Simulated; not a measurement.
A series of calculations on GaIr

**1. Relaxation**

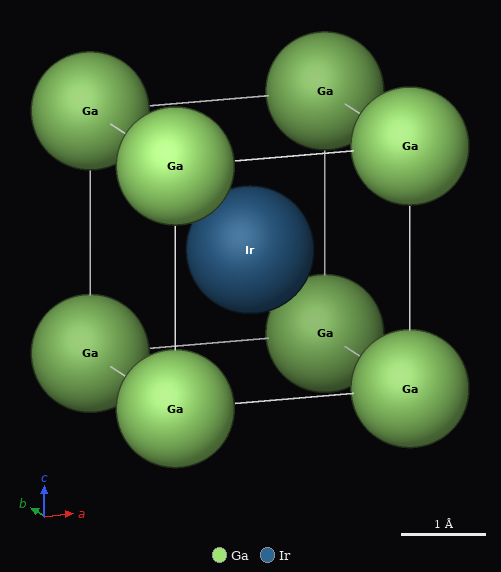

Starting structure of crystalline GaIr (set up in Pm-3m). A spheres-only model of the cell of the calculation, seen slightly off an axis.

Case: relaxed at 3 GPa.

These are results of an electronic-structure code, DFT PBEsol, scalar-relativistic, plane waves, PAW, not measurements.

Input file:
```yaml
crystal:
  lattice:
    - [2.9911029377, 0.0, 0.0]
    - [0.0, 2.9911029377, 0.0]
    - [0.0, 0.0, 2.9911029377]
  atoms:
    - { symbol: Ga, position: [0.0, 0.0, 0.0] }
    - { symbol: Ir, position: [0.5, 0.5, 0.5] }
basis:
  ecutwfc: 420
kpoints:
  mp_grid: { grid: [14, 14, 14] }
hamiltonian:
  xc: pbesol
scf:
  occupations: { method: gaussian, width: 0.1 }
output:
  forces: true
  stress: true
  eigenvalues: true
relax:
  adjacent_minimum: "off"
  f_tol: 0.008
  max_steps: 50
  cell: { stress_tol: 0.08, p_target: 3.0 }
```

Command:
```bash
dft run input.yaml --threads 1 --pin off --max-ram 2560MiB --backend cpu --events-out ev --progress --plain --runs-dir out
```

Question: Where does the relaxation end?

Answer: After 3 accepted moves (5 points after the start) the energy has fallen by 7.2 meV per atom. With the target pressure of 3 GPa, the enthalpy E + pV changes by −3.0 meV per atom. All forces vanish by symmetry, so only the cell relaxes. Pressure: 7.43 GPa at the start and 3.00 GPa at the end. At 2 points the geometry stayed and the basis and grid were re-selected for the new cell (energy shift of 0.1 meV per atom at most each time). The atoms keep their places relative to the cell (all moves are under 0.005 Å). The drawn cell changes as follows: a = b = c 2.991 → 3.008 Å (+0.5 %); the volume changes by +1.7 %. Near-neighbour distances that change, for instance: Ga1–Ir2 2.590 → 2.605 Å. The space group stays Pm-3m (No. 221).

History of the run:

```json
{"step": "0", "E − E(0), meV/atom": "0.00", "pressure, GPa": "7.43", "volume, Å³/atom": "13.380", "note": ""}
{"step": "1", "E − E(0), meV/atom": "-8.44", "pressure, GPa": "0.57", "volume, Å³/atom": "13.734", "note": ""}
{"step": "2", "E − E(0), meV/atom": "-7.13", "pressure, GPa": "2.92", "volume, Å³/atom": "13.606", "note": ""}
{"step": "3", "E − E(0), meV/atom": "-7.26", "pressure, GPa": "2.91", "volume, Å³/atom": "13.606", "note": "same geometry, new basis"}
{"step": "4", "E − E(0), meV/atom": "-7.18", "pressure, GPa": "3.00", "volume, Å³/atom": "13.602", "note": ""}
{"step": "5", "E − E(0), meV/atom": "-7.18", "pressure, GPa": "3.00", "volume, Å³/atom": "13.602", "note": "same geometry, new basis"}
```

**2. Relaxation**

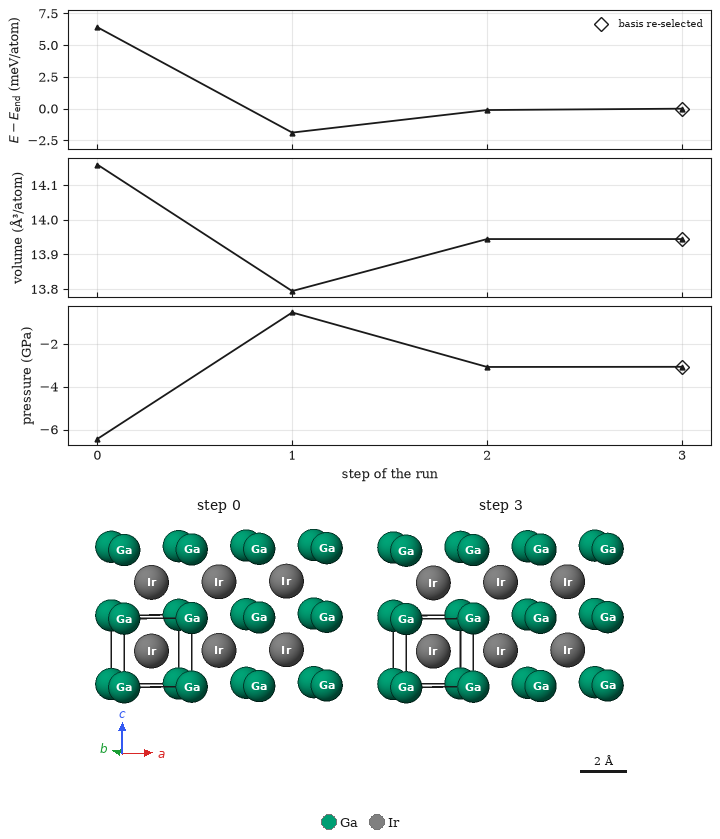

First and last geometry of a relaxation of solid GaIr (set up in Pm-3m), with the history of the run. Style: spheres-only. Shown: the cell of the calculation, repeated 3 × 1 × 2 with one cell outlined, from a free direction.

Case: relaxed at -3 GPa.

Computed with an electronic-structure code, DFT PBEsol, scalar-relativistic, plane waves, PAW.

Input
```yaml
crystal:
  lattice:
    - [3.0480746084, 0.0, 0.0]
    - [0.0, 3.0480746084, 0.0]
    - [0.0, 0.0, 3.0480746084]
  atoms:
    - { symbol: Ga, position: [0.0, 0.0, 0.0] }
    - { symbol: Ir, position: [0.5, 0.5, 0.5] }
basis:
  ecutwfc: 420
kpoints:
  mp_grid: { grid: [14, 14, 14] }
hamiltonian:
  xc: pbesol
scf:
  occupations: { method: gaussian, width: 0.1 }
output:
  forces: true
  stress: true
  eigenvalues: true
relax:
  adjacent_minimum: "off"
  f_tol: 0.008
  max_steps: 50
  cell: { stress_tol: 0.08, p_target: -3.0 }
```

Run as
```bash
dft run input.yaml --threads 1 --pin off --max-ram 2560MiB --backend cpu --events-out ev --progress --plain --runs-dir out
```

### What do the curves and the structures tell?

It converged. Over 2 accepted moves (3 points after the start) the energy falls by 6.4 meV per atom. With the target pressure of -3 GPa, the enthalpy E + pV changes by −2.4 meV per atom. All forces vanish by symmetry, so only the cell relaxes. The pressure goes from −6.44 to −3.07 GPa. The SCF was repeated once at an unchanged geometry on a basis and grid sized afresh for the cell, which shifted the energy by 0.1 meV per atom at most. The atoms keep their places relative to the cell (all moves are under 0.005 Å). The drawn cell changes as follows: a = b = c 3.048 → 3.033 Å (−0.5 %); the volume changes by −1.5 %. Near-neighbour distances that change, for instance: Ga1–Ir2 2.640 → 2.626 Å. The space group stays Pm-3m (No. 221).

```json
{"step": "0", "E − E(0), meV/atom": "0.00", "pressure, GPa": "-6.44", "volume, Å³/atom": "14.159", "note": ""}
{"step": "1", "E − E(0), meV/atom": "-8.31", "pressure, GPa": "-0.53", "volume, Å³/atom": "13.794", "note": ""}
{"step": "2", "E − E(0), meV/atom": "-6.53", "pressure, GPa": "-3.08", "volume, Å³/atom": "13.944", "note": ""}
{"step": "3", "E − E(0), meV/atom": "-6.42", "pressure, GPa": "-3.07", "volume, Å³/atom": "13.944", "note": "same geometry, new basis"}
```

**3. A change**

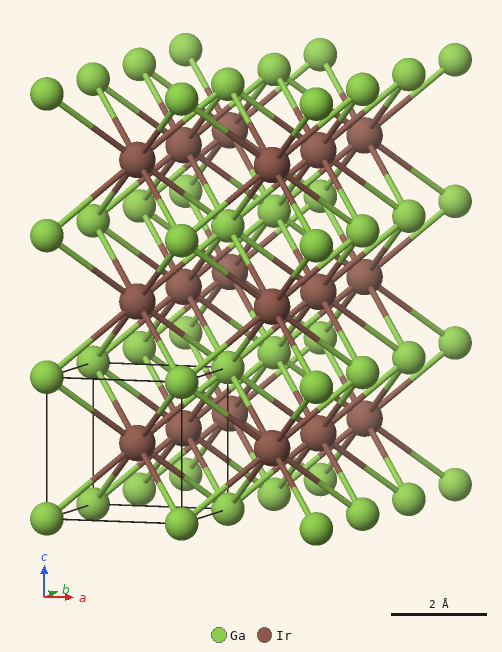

The starting point is solid GaIr (set up in Pm-3m). Style: ball-and-stick. Shown: the cell of the calculation, repeated 2 × 3 × 3 with one cell outlined, slightly off an axis.

Level of theory: DFT PBEsol, scalar-relativistic, plane waves, PAW. Set-up: plane-wave cutoff 420 eV; k-point mesh 14 × 14 × 14; occupations gaussian; smearing width 0.1 eV; no spin polarisation.

Now this is done to it. The crystal is put under a hydrostatic pressure of 30 GPa. Cell and atoms are relaxed at that pressure.

Input
```yaml
crystal:
  lattice:
    - [2.9212117103, 0.0, 0.0]
    - [0.0, 2.9212117103, 0.0]
    - [0.0, 0.0, 2.9212117103]
  atoms:
    - { symbol: Ga, position: [0.0, 0.0, 0.0] }
    - { symbol: Ir, position: [0.5, 0.5, 0.5] }
basis:
  ecutwfc: 420
kpoints:
  mp_grid: { grid: [14, 14, 14] }
hamiltonian:
  xc: pbesol
scf:
  occupations: { method: gaussian, width: 0.1 }
output:
  forces: true
  stress: true
  eigenvalues: true
relax:
  adjacent_minimum: "off"
  f_tol: 0.008
  max_steps: 50
  cell: { stress_tol: 0.08, p_target: 30.0 }
```

Command:
```bash
dft run input.yaml --threads 1 --pin off --max-ram 2560MiB --backend cpu --events-out ev --progress --plain --runs-dir out
```

What is the effect?

It costs 108 meV per atom. Pressure: 0.0 GPa before, 30.0 GPa after. The drawn cell changes as follows: a = b = c 3.020 → 2.924 Å (−3.2 %); the volume changes by −9.2 %. The atoms keep their places relative to the cell (all moves are under 0.005 Å). Among the bonded contacts that change: Ga–Ir 2.615 → 2.532 Å. The space group stays Pm-3m (No. 221).

Drawn alike, the variant:

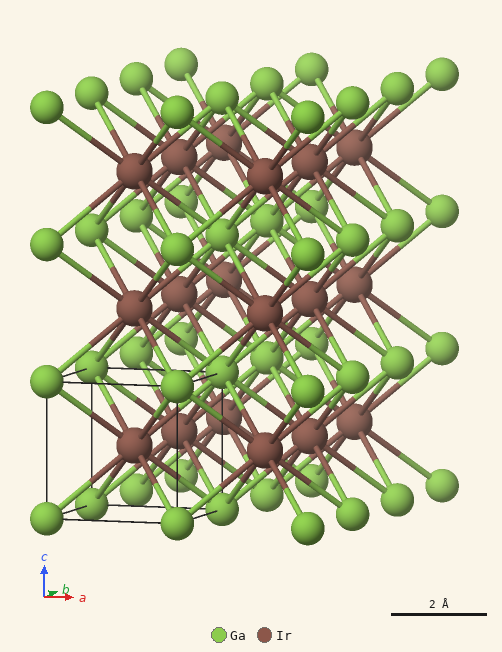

**4. Series**

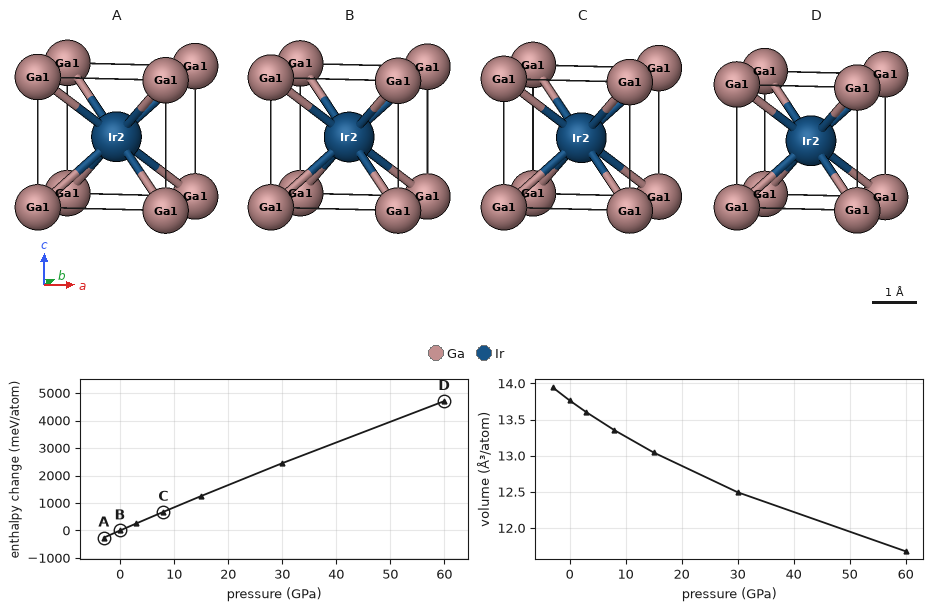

Members of a series of calculations on crystalline GaIr (set up in Pm-3m), marked on the first curve. A ball-and-stick model of the cell of the calculation, seen slightly off an axis.

All numbers below come from an electronic-structure code, DFT PBEsol, scalar-relativistic, plane waves, PAW. (plane-wave cutoff 420 eV; k-point mesh 14 × 14 × 14; occupations gaussian; smearing width 0.1 eV; no spin polarisation)

### How does the crystal respond to pressure?

The structure is relaxed at several pressures. A (pressure −3.0 GPa): enthalpy change −259 meV/atom, volume 13.94 Å³ per atom. B (pressure 0.0 GPa): enthalpy change 0.0 meV/atom, volume 13.77 Å³ per atom. C (pressure 8.0 GPa): enthalpy change 677 meV/atom, volume 13.35 Å³ per atom. D (pressure 60.0 GPa): enthalpy change 4706 meV/atom, volume 11.68 Å³ per atom. The rest compares A with D. The volume changes by −16.2 %, with a = b = c 3.033 → 2.859 Å (−5.7 %). Near-neighbour distances before and after: Ga–Ir 2.626 → 2.476 Å.

Run times: 7 of the runs behind this (inputs of 2 atoms) needed 14 to 24 s of wall time each (median 15 s), on one thread of Arm Neoverse V1. Among them: PBEsol cell relaxation, 21 s. The hosts were shared, and the program was a development build.
